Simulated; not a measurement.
AsF$_{3}$

Input file:

```
crystal:
  lattice:
    - [6.76293413, 0.0, 0.0]
    - [0.0, 5.06847827, 0.0]
    - [0.0, 0.0, 7.15071229]
  atoms:
    - { symbol: As, position: [0.2091962, 0.46029721, 0.7558717] }
    - { symbol: As, position: [0.7908038, 0.53970279, 0.2558717] }
    - { symbol: As, position: [0.7091962, 0.03970279, 0.7558717] }
    - { symbol: As, position: [0.2908038, 0.96029721, 0.2558717] }
    - { symbol: F, position: [0.31949315, 0.18731848, 0.64480478] }
    - { symbol: F, position: [0.68050685, 0.81268152, 0.14480478] }
    - { symbol: F, position: [0.81949315, 0.31268152, 0.64480478] }
    - { symbol: F, position: [0.18050685, 0.68731848, 0.14480478] }
    - { symbol: F, position: [0.06065915, 0.09848772, 0.31113505] }
    - { symbol: F, position: [0.93934085, 0.90151228, 0.81113505] }
    - { symbol: F, position: [0.56065915, 0.40151228, 0.31113505] }
    - { symbol: F, position: [0.43934085, 0.59848772, 0.81113505] }
    - { symbol: F, position: [0.30965621, 0.13145397, 0.04299047] }
    - { symbol: F, position: [0.69034379, 0.86854603, 0.54299047] }
    - { symbol: F, position: [0.80965621, 0.36854603, 0.04299047] }
    - { symbol: F, position: [0.19034379, 0.63145397, 0.54299047] }
kpoints:
  mp_grid: { grid: [4, 5, 4] }
scf:
  occupations: { method: fermi_dirac, width: 0.01 }
hamiltonian:
  xc: pbe
  pseudopotentials: { kind: paw }
output:
  forces: true
  stress: true
  populations: true
  efg: { quadrupole_moments_barn: { As: 0.311 }, contact_densities: true }
  write_density: true
  write_potential: true
  elf: true
  volumetric_format: npy
```

Command:

```sh
dft run input.yaml --threads 4 --pin off --max-ram 8192MiB --backend cpu --events-out ev --progress --plain --runs-dir out
```

Below, planes, directions and counts refer to the conventional cell (a = 6.76 Å, b = 5.07 Å, c = 7.15 Å, α = 90.00°, β = 90.00°, γ = 90.00°).

Space group Pna2₁; a cell that goes back to a database of computed crystals (as listed there, or changed since), not necessarily the ambient phase; not relaxed (largest force 0.6 eV/Å); computed pressure about 4 GPa in this cell.

The calculation used an electronic-structure code, DFT, PBE, plane-wave PAW, default files, scalar-relativistic.

**What can the converged valence pseudo-density and electron localisation function tell about the bonding?**

As–F (1.76 Å): the density is about 1.1 e/Å³ at the midpoint; the ELF peaks at about 0.75 in the valence shell of F, 0.6 Å from its nucleus, and is about 0.50 at the midpoint.

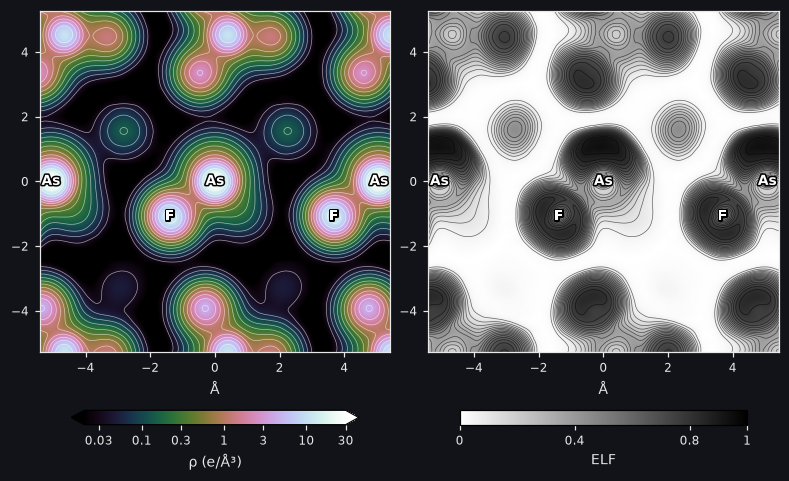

Computed valence pseudo-density and electron localisation function on the (101̄) plane of the conventional cell, in this order. Atoms just off the plane (As, 0.4 Å away and F, 0.5 Å away) can leave unmarked features too.

Run time: the run behind this (16 atoms in its input) took 40 s on 4 threads of Arm Neoverse N1, with a peak memory of 0.97 GiB. The host was shared, and the program was a development build.
